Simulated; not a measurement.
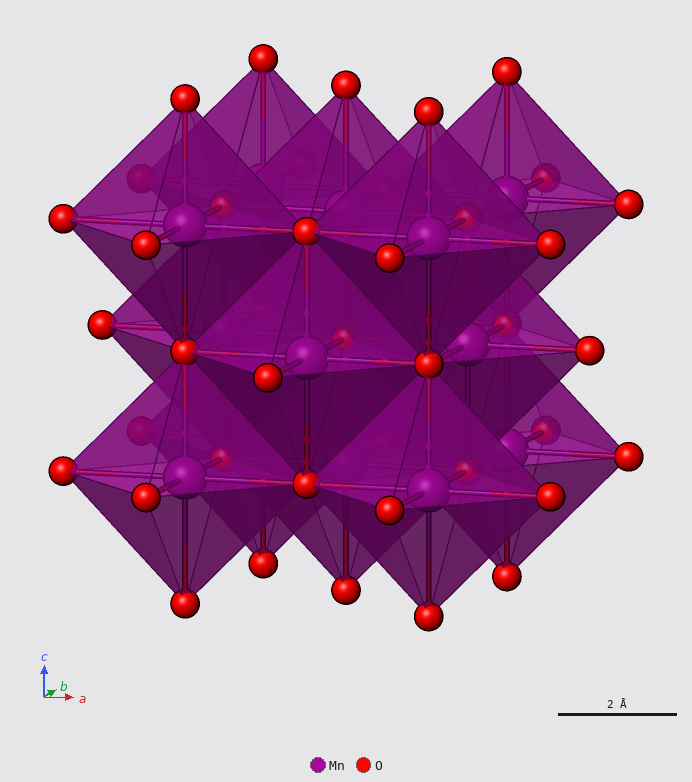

Figure 1. The input geometry (polyhedral view of the cell 4 times as large as that of the calculation, set on its symmetry axes, seen slightly off an axis; polyhedra are completed across the faces of the cell). An atom can appear more than once, as a periodic image.

## Single-point calculation, with input and output: MnO

The run: single-point calculation of MnO (2 atoms in the cell). Method and program: DFT PBEsol, scalar-relativistic, plane waves, PAW, spin-polarised.

The structure derives from an entry of the Crystallography Open Database. Figures and captions count atoms from 1; the log counts them from 0 in places.

### What the program printed
```
Warning: checkpoint.read: spin seed differs: saved d74a317102c7…, current 335b35dae98e…; the loaded state replaces the seed-built initial guess (but the starting_ns of a DFT+U solve that opens without the state's occupation matrices), so the run may converge into the producing seed's basin, or, where the symmetry group that follows from this deck's starting moments and starting_ns does not hold the saved magnetisation, lose that magnetisation at its first build. Where atoms have moved since the state was saved, this difference can also decide whether moments are moved with them. A self-consistent run of this deck without the state starts from its starting moments and, under a DFT+U term, its starting_ns
scf.n_extra_bands = 6 over 11 filled bands (N_el = 21.0): the run solves 17 bands
Engine: dft, aarch64-unknown-linux-gnu
Pseudopotentials: kind: paw
Pseudopotential: Mn, paw, valence charge 15, recommended cutoff 420 eV (normal), Mn.paw
Pseudopotential: O, paw, valence charge 6, recommended cutoff 420 eV (normal), O.paw
Functional definition: PBEsol
  exchange = pbesol_x
  correlation = pbesol_c
Crystal: 2 atoms, lattice volume = 20.421 Å³
Basis set: ecut = 420 eV, 411 PW (Γ), exchange–correlation on 48×48×48 points (8 copies of the dense FFT grid, shifted against one another)
Bands: 17, of which v1, the nominal top of the filled ones, is band 11 counted from 1 (10 counted from 0)
Symmetry: 48 space group operations
Space group: Fm-3m (ITA 225), of the structure as read, at distance tolerance 2.7e-5 Å
Magnetic group: BNS 225.116 (UNI 1618), of the structure as read, at distance tolerance 2.7e-5 Å
k-points: 145 of 4096
Non-local potential: Mn, projectors of the file, l = 0: 3, l = 1: 2, l = 2: 3, l = 3: 1
Non-local potential: O, projectors of the file, l = 0: 2, l = 1: 2, l = 2: 1
PAW form: soft (Blöchl's): semilocal exchange-correlation on the pseudo side does not see the compensation charge
PAW frozen core: Mn, regenerated for the run's functional, and the local potential with it (the file was generated under x = pbe(κ = 0.804, μ = 0.2195149727645171), c = pbe(β = 0.06672455060314922))
PAW frozen core: O, regenerated for the run's functional, and the local potential with it (the file was generated under x = pbe(κ = 0.804, μ = 0.2195149727645171), c = pbe(β = 0.06672455060314922))
PAW one-centre angular grid: Mn, 590 points (default); XC on 64 Gauss nodes
PAW one-centre angular grid: O, 110 points (default); XC on 64 Gauss nodes
Initial density: read from a saved state, or passed on in memory by an earlier SCF of this step, an earlier step, the calling program or the single point that the run made first
Stability of the state it starts from, as read at its close in the collinear treatment: not read negative (Ritz values of 1 − χ₀K, real part plus size of imaginary part, from 0.65 to 1.5, by its mixing steps under the symmetry group of the SCF that read it); its run was given moments
Starting moments: Σ|m| = 4.43 μB on 2 of 2 sites; this step starts from the density that it was given
Initial wavefunctions: pseudopotential atomic-orbital guess
Functional: x = pbesol(κ = 0.804, μ = 0.12345679012345678), c = pbesol(β = 0.046)
iter 1 solved again at ethr=6.33e-10 eV; its pass at ethr=3.10e-3 eV (dr2=1.33e-7 eV) is discarded
SCF iter   1: F=—  HF=-4429.350120 eV  |F-HF|=—  |Δ(HF+E_count)|=         —  Δρ=1.19e-7 (↑1.19e-7 ↓5.65e-8)  dr2=5.78e-12  dr2_m=2.27e-13  M=4.522 μB ∫|m|=4.522 μB  β_m=0.30  ethr=6.33e-10  ⟨swp⟩=3.3  Hψ=35179  notcnv=0
preconditioner: auto → none  [metal: Δε(μ)=0.008 eV  Ē_g=13.673 eV  σ=0.100 eV  W_gap=0.04  n_scr=8 (ndim 8)  ℏωp=29.6 eV  f_vac=0.000  D(μ)=1.09/eV (n_scr^D=14)]
SCF iter   2: F=-4429.350120 eV  HF=-4429.350120 eV  |F-HF|=9.09e-13  |Δ(HF+E_count)|=  6.28e-11  Δρ=6.90e-8 (↑3.71e-8 ↓6.90e-8)  dr2=1.52e-12  dr2_m=1.06e-13  M=4.522 μB ∫|m|=4.522 μB  ethr=1.00e-12  ⟨swp⟩=6.9  Hψ=22585  notcnv=0
SCF 1 converged in 2 iterations: F = -4429.350120 eV  dr2 = 1.52e-12
  greatest PAW one-centre occupation: 1.004 electrons in one spin orbital (limit 2), on the Mn atom at site 0 (counted from 0), in its partial waves of l = 1
NSCF: frozen V_eff on 86 k-points
NSCF: frozen V_eff on 413 k-points
SCF converged after 2 iterations
Magnetization: 4.5218 μB (12.7609 up, 8.2391 down)
Absolute magnetization: 4.5218 μB (∫|ρ↑−ρ↓|, with the PAW one-centre terms)
Spin contamination: 0.0148 ħ² per cell (⟨S²⟩ above its minimum at these occupations)
Per-site moments (μB) at R_I (Å): [(3.8195049906262066, 0.8949030075975001), (0.2126394031708166, 0.8949030075975001)]
Free energy (F): -4429.350120 eV
Harris-Foulkes:  -4429.350120 eV  (|F-HF|=9.09e-13)
Internal energy: -4429.344681 eV  (E = F + TS)
E sigma→0 (E₀):  -4429.347400 eV
Entropy (-TS):   -0.005439 eV (-2.720 meV/atom)
Fermi energy:    14.670092 eV
--- Per-component energies (eV) ---
  E_band       = -224.809022
  E_kinetic    = 475.599412
  E_local      = -2144.057171  (includes V_loc(G=0)·N_el)
  E_nonlocal   = 303.207983
  E_hartree    = 859.860414
  E_xc         = -183.369027
  E_vxc        = -235.507150  (∫ρ·V_xc dr)
  E_paw        = -1429.639871  (= ΣΔE_a)
  E_vpaw       = -343.775361  (= ΣTr[D̂ρ^β])
  E_aug_tail   = 0.002397  (compensation charges beyond the density's cutoff)
  E_ewald      = -2311.153755
  E_core_change = 0.204938  (= ΣΔE_core)
  E_smearing   = -0.005439  (= −TS)
  E_closure    = 0.000000  (closes the sum)
  Σ components = -4429.350120   (vs F -4429.350120, Δ=0.00e0)
--- Forces (eV/Å), atoms counted from 1 ---
  atom   1  Mn    -0.00000000     0.00000000     0.00000000
  atom   2  O      0.00000000    -0.00000000    -0.00000000
  max |Σ_I F_I| component: 1.58e-29 eV/Å
--- Stress (GPa, compression-positive) ---
       -0.013262      -0.000000       0.000000
        0.000000      -0.013262      -0.000000
        0.000000      -0.000000      -0.013262
  P = ⅓ Tr σ = -0.0133 GPa (-0.133 kbar)
--- Band table (eV; the first three rows and the last of 290) ---
  k-point 0 ↑: bands = ["-66.6286", "-35.4852", "-35.4852", "-35.4852", "-6.2857", "10.4563", "10.4563", "10.4563", "11.3642", "11.3642", "11.3642", "11.9498", "11.9498", "14.3463", "28.5958", "31.3133", "31.3133"]
  k-point 1 ↑: bands = ["-66.6282", "-35.4887", "-35.4856", "-35.4856", "-6.2463", "10.0516", "10.2079", "10.2079", "11.4267", "11.4267", "11.5055", "12.1938", "12.1938", "14.6376", "28.1710", "31.2040", "31.2040"]
  k-point 2 ↑: bands = ["-66.6271", "-35.4985", "-35.4868", "-35.4868", "-6.1321", "9.2460", "9.7346", "9.7346", "11.5459", "11.5459", "11.6936", "12.7160", "12.7160", "15.3381", "27.1685", "30.7881", "30.7881"]
  k-point 144 ↓: bands = ["-62.1217", "-31.1400", "-31.1400", "-31.1122", "-4.6500", "8.3193", "8.3193", "8.8149", "15.6779", "15.6779", "16.7495", "16.9685", "17.5361", "23.9052", "24.5017", "24.5017", "27.6101"]
--- Löwdin populations: 2 sites ---
  site symbol       q [e]    m [muB]
     0     Mn     13.9150     4.2454
     1      O      6.9650     0.2649
  spilling = 0.005714 (of n_electrons = 21.000000)
--- Bader charges: 2 sites ---
  site symbol  charge [e]  shift [e]    m [muB]
     0     Mn      1.3503     0.0002     4.1779
     1      O     -1.3503     0.0002     0.3439
  estimated error of the sums over rays = 3.7e-4 e
```

### File populations.tsv
```
# site	symbol	l	j	q_up	q_dn
# orbitals = lowdin
# n_electrons = 21.000000
# spilling = 0.005714
0	Mn	0_3S	-	0.999645	0.999642
0	Mn	0_4S	-	0.249492	0.199684
0	Mn	1_3P	-	2.998809	2.997865
0	Mn	2_3D	-	4.832267	0.637585
1	O	0_2S	-	0.944715	0.891988
1	O	1_2P	-	2.670246	2.458059
```

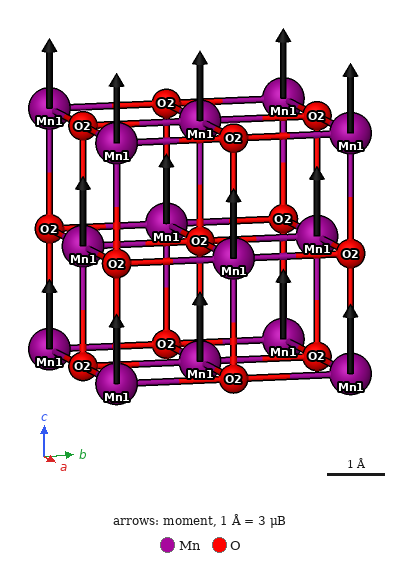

Figure 2. Magnetic moments of the sites as black arrows (ball-and-stick view of the cell 4 times as large as that of the calculation, set on its symmetry axes, seen slightly off an axis; atoms are numbered from 1 in the order of the input); small moments hardly show. The run is collinear, so the axis drawn is arbitrary. Site moments: Mn1 (3.82 μB); O2 (0.21 μB). They are counted near the atoms and needn't add up to the moment of the cell.

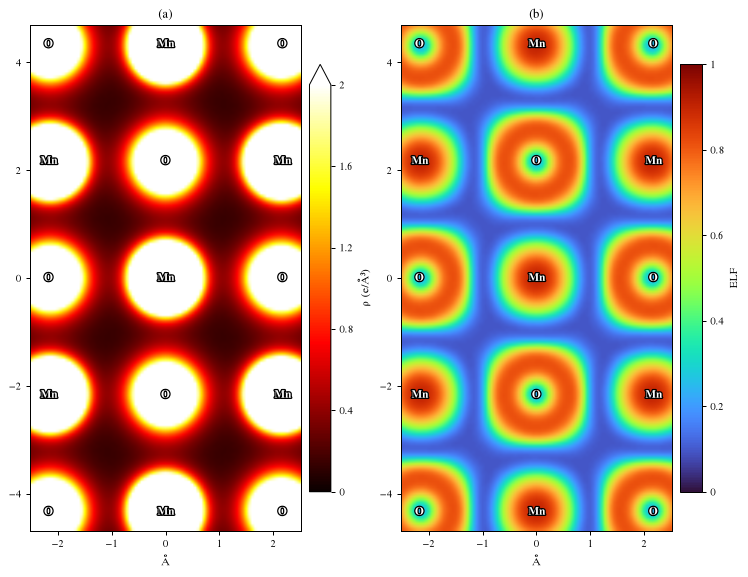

Figure 3. (a) valence pseudo-density; (b) ELF on the (001) plane of the conventional cell. The section cuts through Mn and O sites. Mn–O (2.17 Å): ρ is about 0.41 e/Å³ halfway; the ELF is about 0.15 at the midpoint (a polar contact without a shared pair, in a metal). Away from the nuclei the density in this plane falls to 0.14 e/Å³ at its lowest. The strong features right at Mn lie inside the PAW spheres (semicore, d or f shells) and say nothing about bonding. The plotted fields are those of the smooth pseudo-waves, so they aren't physical inside the PAW spheres.

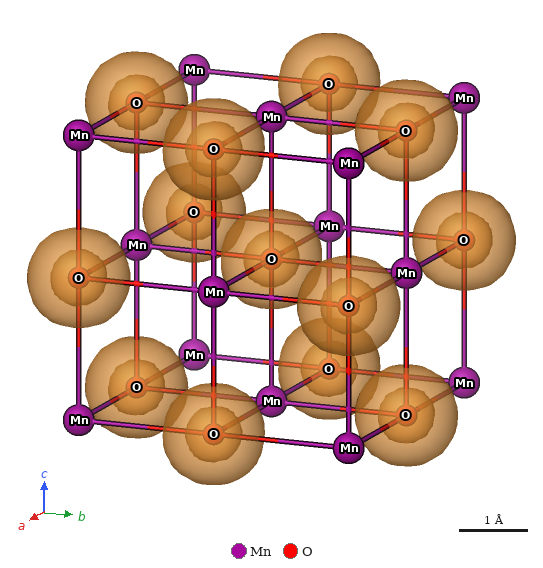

Figure 4. Isosurface of the ELF at 0.75 (orange), seen slightly off an axis. Only the valence region is drawn (cores and ρ < 0.01 e/Å³ removed). Sticks mark near contacts. The outline is the cell set on symmetry axes. Values along some short contacts: Mn–O (2.17 Å): the ELF is about 0.15 at the midpoint (a polar contact without a shared pair, in a metal).

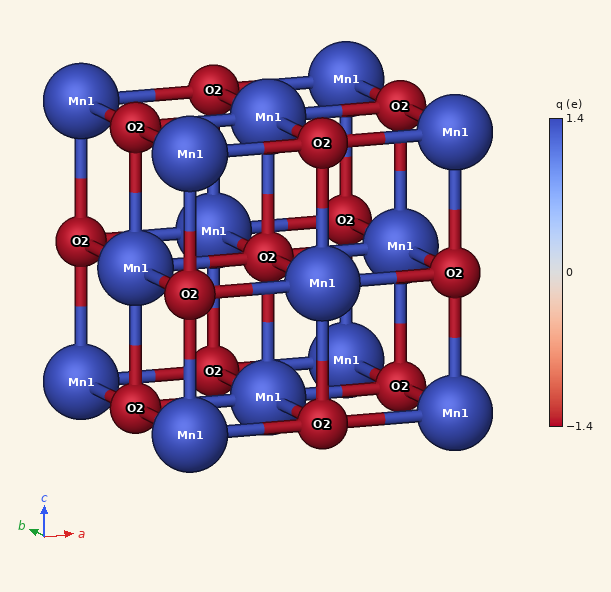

Figure 5. Bader charges, as the colour of each atom (ball-and-stick view of the cell 4 times as large as that of the calculation, set on its symmetry axes, seen slightly off an axis; atoms are numbered from 1 in the order of the input). By element: Mn +1.35 and O −1.35 e.

This output came from the following input.

### Input
```yaml
crystal:
  lattice:
    - [0.0, 2.1694618366, 2.1694618366]
    - [2.1694618366, 0.0, 2.1694618366]
    - [2.1694618366, 2.1694618366, 0.0]
  atoms:
    - { symbol: Mn, position: [0.0, 0.0, 0.0], spin: 4.2 }
    - { symbol: O, position: [0.5, 0.5, 0.5], spin: 0.23 }
basis:
  ecutwfc: 420
kpoints:
  mp_grid: { grid: [16, 16, 16] }
  band_path:
    path:
      - [[0.0, 0.0, 0.0], [0.5, 0.0, 0.5], [0.625, 0.25, 0.625]]
      - [[0.375, 0.375, 0.75], [0.0, 0.0, 0.0], [0.5, 0.5, 0.5], [0.5, 0.25, 0.75], [0.5, 0.0, 0.5]]
    npoints: 14
hamiltonian:
  xc: pbesol
scf:
  occupations: { method: gaussian, width: 0.1 }
  n_extra_bands: 6
output:
  forces: true
  stress: true
  eigenvalues: true
  populations: true
  dos: { projected: true, de: 0.02, nscf_kmesh: { grid: [24, 24, 24] } }
  bader: true
  write_density: true
  write_potential: true
  elf: true
  volumetric_format: npy
magnetization:
  spin_polarized: true
checkpoint:
  read: start.run
  write: ck
  compress: false
  write_wavefunctions: false
  write_every: 100000
```

Command:
```bash
dft run input.yaml --threads 1 --pin off --max-ram 2560MiB --backend cpu --events-out ev --progress --plain --runs-dir out
```

### Results in brief

- outcome: converged
- space group (tolerance 0.01 Å): Fm-3m (225)
- electrons treated: 21
- free energy: −4429.3501 eV
- Fermi energy: 14.670 eV
- gap on the k-point mesh: none (metallic)
- net moment of the cell: 4.52 μB
- integrated absolute moment: 4.52 μB
- pressure: −0.01 GPa
- largest force (length of the vector): under 0.001 eV/Å
- hardware: 1 thread of Arm Neoverse V2, 24 GiB of memory available, shared host
- wall time: 19 s
- peak memory: 0.37 GiB

### Remarks

Warnings of the run: no lower state was ruled out.
